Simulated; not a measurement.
HfN: geometry relaxation (part 2 of 2)

HfN (P6₃/mmc, 4 atoms in the cell); DFT, r2SCAN, plane waves, PAW, no spin polarisation; cutoff 500 eV, 18×18×8 k-mesh, Gaussian smearing of 0.1 eV. The structure derives from a Materials Project entry. Some settings of this run were made unusual or wrong on purpose.

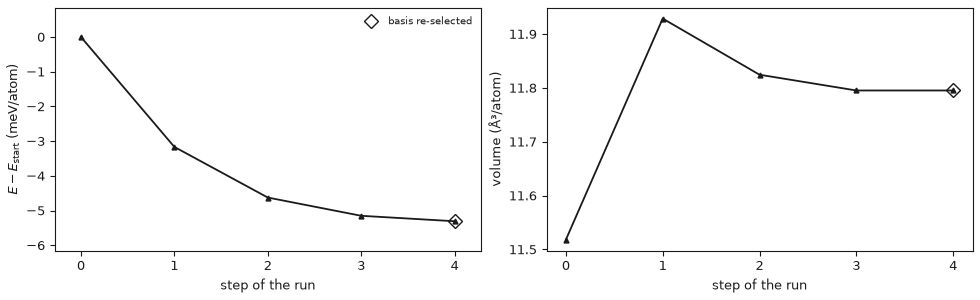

Figure 1. Progress of the relaxation, step by step (the first geometry is step 0 here and step 1 in the log).

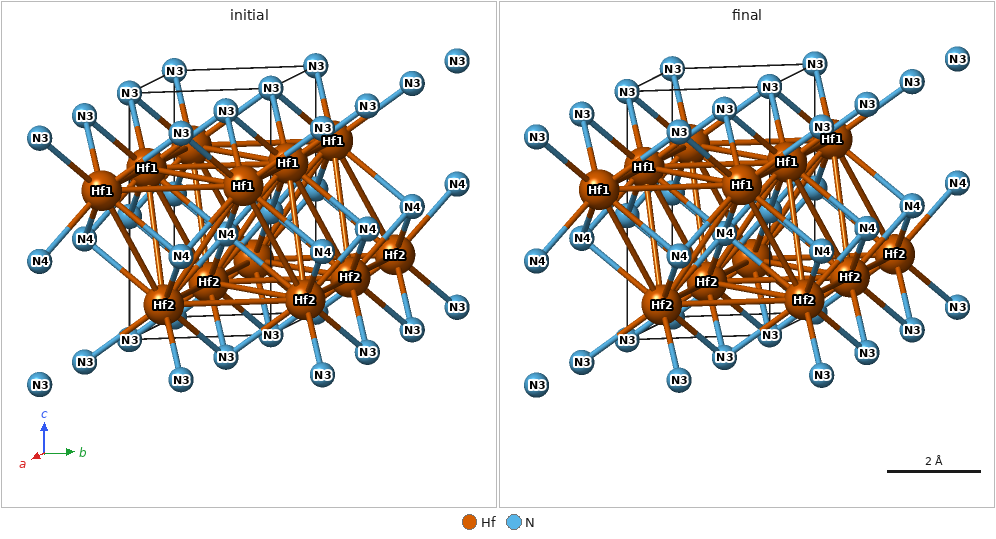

Figure 2. Before (left) and after (right) the relaxation, at one scale (ball-and-stick view of the cell of the calculation, repeated 3 × 2 × 1, seen slightly off an axis). Over 3 geometry steps the energy falls by 5.2 meV per atom. All forces vanish by symmetry, so only the cell relaxes. Pressure: 6.27 GPa at the start and 0.00 GPa at the end. No atom moves by more than 0.005 Å relative to the cell. The drawn cell changes as follows: a = b 3.134 → 3.159 Å (+0.8 %), c 5.417 → 5.458 Å (+0.8 %); the volume changes by +2.4 %. Distances before and after: Hf1–Hf1 3.134 → 3.159 Å, Hf1–Hf2 3.257 → 3.282 Å, Hf1–N3 2.260 → 2.278 Å. The space group stays P6_3/mmc (No. 194). A last SCF at the same geometry on a re-selected plane-wave basis shifts the energy by −0.2 meV per atom. (Atoms are counted from 1 in the order of the input.)

```
basis re-selected at this cell: Δ(F+E_penalty+E_count) = -6.284e-4 eV, ΔP = +0.003 GPa vs the last step (what re-selecting the basis moved, of the pressure what is left beyond the Pulay correction that the steps carried, after the strain that the cell walked since its last selection, with what the two solves' SCF thresholds leave and, on support functions, any second-order correction that the steps lacked; it is no measure of the basis error at this ecutwfc). This SCF's stress stands 4.46e-2 GPa from its target on what of the cell is left free (relax.cell.stress_tol is 5.00e-2 GPa) and its largest allowed force component is 5.55e-17 eV/Å (relax.f_tol is 1.00e-2 eV/Å): within both
SCF converged after 7 iterations
Free energy (F): -32243.568141 eV
Harris-Foulkes:  -32243.568141 eV  (|F-HF|=2.18e-11)
Internal energy: -32243.565476 eV  (E = F + TS)
E sigma→0 (E₀):  -32243.566809 eV
Entropy (-TS):   -0.002665 eV (-0.666 meV/atom)
Fermi energy:    22.948200 eV
--- Per-component energies (eV) ---
  E_band       = 288.074142
  E_kinetic    = 1113.185213
  E_local      = -9582.418640  (includes V_loc(G=0)·N_el)
  E_nonlocal   = -2406.881989
  E_hartree    = 4539.547700
  E_xc         = -688.911879
  E_vxc        = -758.323984  (∫ρ·V_xc dr)
  E_paw        = -14161.162984  (= ΣΔE_a)
  E_vpaw       = 2805.628224  (= ΣTr[D̂ρ^β])
  E_aug_tail   = 0.006734  (compensation charges beyond the density's cutoff)
  E_vtau       = 37.783053  (kinetic-family band-sum trace: ∫τ·v_τ [+ j·A + Jᵃ·Aᵃ] dr)
  E_ewald      = -11057.513546
  E_core_change = 0.583914  (= ΣΔE_core)
  E_smearing   = -0.002665  (= −TS)
  E_closure    = -0.000000  (closes the sum)
  Σ components = -32243.568141   (vs F -32243.568141, Δ=0.00e0)
--- Forces (eV/Å), atoms counted from 1 ---
  atom   1  Hf    -0.00000000     0.00000000     0.00000000
  atom   2  Hf     0.00000000    -0.00000000     0.00000000
  atom   3  N      0.00000000     0.00000000    -0.00000000
  atom   4  N     -0.00000000    -0.00000000     0.00000000
  max |Σ_I F_I| component: 1.85e-17 eV/Å
--- Stress (GPa, compression-positive) ---
        0.023169       0.000000      -0.000000
        0.000000       0.023169       0.000000
       -0.000000       0.000000      -0.044564
  P = ⅓ Tr σ = 0.0006 GPa (0.006 kbar)
--- Band table (eV; the first three rows and the last of 185) ---
  k-point 0: bands = ["-41.3558", "-41.3111", "-10.0425", "-9.2410", "-9.1455", "-9.1455", "-9.0922", "-9.0922", "4.8710", "7.5865", "10.1977", "10.2076", "10.2138", "10.2138", "10.2651", "10.2729", "10.2729", "10.2737", "10.2737", "10.2897", "10.2897", "10.3439", "10.3458", "10.3570", "14.1158", "17.9482", "17.9482", "19.1357", "19.1357", "20.9565", "22.4606", "23.7611", "23.7611", "24.0829", "24.9304", "24.9304", "24.9976", "28.6274"]
  k-point 1: bands = ["-41.3542", "-41.3128", "-10.0143", "-9.2741", "-9.1434", "-9.1434", "-9.0943", "-9.0943", "4.9564", "7.4486", "10.1997", "10.2110", "10.2140", "10.2140", "10.2652", "10.2652", "10.2653", "10.2758", "10.2758", "10.2955", "10.2955", "10.3440", "10.3441", "10.3457", "14.3268", "17.9671", "17.9671", "19.0460", "19.0460", "20.2723", "22.9832", "23.9538", "23.9538", "24.2680", "25.0187", "25.0686", "25.0686", "28.4414"]
  k-point 2: bands = ["-41.3493", "-41.3177", "-9.9331", "-9.3672", "-9.1377", "-9.1377", "-9.1000", "-9.1000", "5.2039", "7.0829", "10.2054", "10.2154", "10.2154", "10.2186", "10.2513", "10.2513", "10.2660", "10.2833", "10.2833", "10.3017", "10.3017", "10.3159", "10.3442", "10.3455", "14.9070", "18.0293", "18.0293", "18.8251", "18.8251", "19.1143", "23.6929", "24.4732", "24.4732", "24.7649", "25.0586", "25.4603", "25.4603", "27.9424"]
  k-point 184: bands = ["-41.2795", "-41.2795", "-9.7297", "-9.7297", "-9.6951", "-9.6951", "-9.3141", "-9.3141", "6.8278", "6.8278", "10.2527", "10.2527", "10.2582", "10.2582", "10.2658", "10.2658", "10.2759", "10.2759", "10.2808", "10.2808", "10.3153", "10.3153", "10.3523", "10.3523", "15.5183", "15.5183", "17.6950", "17.6950", "18.2061", "18.2061", "23.4415", "23.4415", "26.0481", "26.0481", "28.8842", "28.8842", "29.0789", "29.0789"]
--- Relaxed structure (4 steps of the walk, 4 accepted, 1 SCFs on fresh bases) ---
  F+E_penalty+E_count = -32243.56814100 eV   max|allowed force component| = 5.551e-17 eV/Å   (the final SCF, on the basis selected at the relaxed cell)
  cell:  # Å, volume = 47.1808 Å³
    - [3.1594874409239986, 2.9103078873257886e-11, 0.0]
    - [-1.5797437204872036, 2.7361963867635173, 0.0]
    - [0.0, 0.0, 5.457596448366662]
  atoms:
    - { symbol: Hf, position: [0.6666666666666667, 0.3333333333333333, 0.75] }
    - { symbol: Hf, position: [0.3333333333333333, 0.6666666666666667, 0.25] }
    - { symbol: N, position: [9.534849664287336e-35, 1.1734541055328045e-35, 0.0] }
    - { symbol: N, position: [1.0011913247224215e-34, 1.2473724743865786e-35, 0.5] }
settings of this run that can trade accuracy for cost: basis.ecutrho_ratio < 4. Do not mix this run's numbers with those of runs without the same settings; the input reference describes each key
```

Trajectory as extended XYZ (Å, eV, eV/Å), 5 frames, from step=1 to step=5
```
4
Lattice="3.1339 0.0000 0.0000 -1.5670 2.7140 0.0000 0.0000 0.0000 5.4168" Properties=species:S:1:pos:R:3:forces:R:3 step=1 energy=-32243.54691 pressure_GPa=6.27
Hf    1.5670    0.9047    4.0626    0.0000   0.0000   0.0000
Hf    0.0000    1.8094    1.3542    0.0000   0.0000   0.0000
N     0.0000    0.0000    0.0000    0.0000   0.0000   0.0000
N     0.0000    0.0000    2.7084    0.0000   0.0000   0.0000
4
Lattice="3.1803 0.0000 0.0000 -1.5901 2.7542 0.0000 0.0000 0.0000 5.4475" Properties=species:S:1:pos:R:3:forces:R:3 step=2 energy=-32243.55957 pressure_GPa=-2.75
Hf    1.5901    0.9181    4.0856    0.0000   0.0000   0.0000
Hf    0.0000    1.8361    1.3619    0.0000   0.0000   0.0000
N     0.0000    0.0000    0.0000    0.0000   0.0000   0.0000
N     0.0000    0.0000    2.7237    0.0000   0.0000   0.0000
4
Lattice="3.1553 0.0000 0.0000 -1.5777 2.7326 0.0000 0.0000 0.0000 5.4855" Properties=species:S:1:pos:R:3:forces:R:3 step=3 energy=-32243.56541 pressure_GPa=-0.61
Hf    1.5777    0.9109    4.1141    0.0000   0.0000   0.0000
Hf    0.0000    1.8217    1.3714    0.0000   0.0000   0.0000
N     0.0000    0.0000    0.0000    0.0000   0.0000   0.0000
N     0.0000    0.0000    2.7428    0.0000   0.0000   0.0000
4
Lattice="3.1595 0.0000 0.0000 -1.5797 2.7362 0.0000 0.0000 0.0000 5.4576" Properties=species:S:1:pos:R:3:forces:R:3 step=4 energy=-32243.56751 pressure_GPa=-0.00
Hf    1.5797    0.9121    4.0932    0.0000   0.0000   0.0000
Hf    0.0000    1.8241    1.3644    0.0000   0.0000   0.0000
N     0.0000    0.0000    0.0000    0.0000   0.0000   0.0000
N     0.0000    0.0000    2.7288    0.0000   0.0000   0.0000
4
Lattice="3.1595 0.0000 0.0000 -1.5797 2.7362 0.0000 0.0000 0.0000 5.4576" Properties=species:S:1:pos:R:3:forces:R:3 step=5 energy=-32243.56814 pressure_GPa=0.00
Hf    1.5797    0.9121    4.0932    0.0000   0.0000   0.0000
Hf    0.0000    1.8241    1.3644    0.0000   0.0000   0.0000
N     0.0000    0.0000    0.0000    0.0000   0.0000   0.0000
N     0.0000    0.0000    2.7288    0.0000   0.0000   0.0000
```

This output came from the following input.

The input
```yaml
crystal:
  lattice:
    - [3.1339080219, 0.0, 0.0]
    - [-1.566954011, 2.7140439601, 0.0]
    - [0.0, 0.0, 5.41676772]
  atoms:
    - { symbol: Hf, position: [0.66666667, 0.33333333, 0.75] }
    - { symbol: Hf, position: [0.33333333, 0.66666667, 0.25] }
    - { symbol: "N", position: [0.0, 0.0, 0.0] }
    - { symbol: "N", position: [0.0, 0.0, 0.5] }
basis:
  ecutwfc: 500
  ecutrho_ratio: 1
kpoints:
  mp_grid: { grid: [18, 18, 8] }
hamiltonian:
  xc: r2scan
scf:
  occupations: { method: gaussian, width: 0.1 }
  max_iter: 60
output:
  forces: true
  eigenvalues: true
  stress: true
relax:
  adjacent_minimum: "off"
  f_tol: 0.01
  max_steps: 80
  cell: { stress_tol: 0.05 }
```

Command:
```bash
dft run input.yaml --threads 1 --pin off --max-ram 3072MiB --backend cpu --events-out ev --progress --plain --runs-dir out
```

What the run reported

| quantity | value |
| --- | --- |
| outcome | converged |
| space group (tolerance 0.01 Å) | P6₃/mmc (194) |
| electrons treated | 62 |
| free energy | −32243.5681 eV |
| Fermi energy | 22.948 eV |
| gap on the k-point mesh | none (metallic) |
| pressure | 0.00 GPa |
| final volume | 47.18 Å³ |
| largest force (length of the vector) at the end | under 0.001 eV/Å |
| final cell | a = 3.159 Å, b = 3.159 Å, c = 5.458 Å, α = 90.00°, β = 90.00°, γ = 120.00° |
| hardware | 1 thread of Intel Xeon (Granite Rapids), 32 GiB of memory available, shared host |
| wall time | 2.1 min |
| peak memory | 0.67 GiB |

Diagnosis

The input was spoiled on purpose: a density cutoff below the usual four times the waves' (`basis.ecutrho_ratio`). The density grid cannot represent the products of the waves. The run converged all the same; its numbers are those of the faulty input and shouldn't be used. Warnings of the run: the cutoff is below the recommended one.
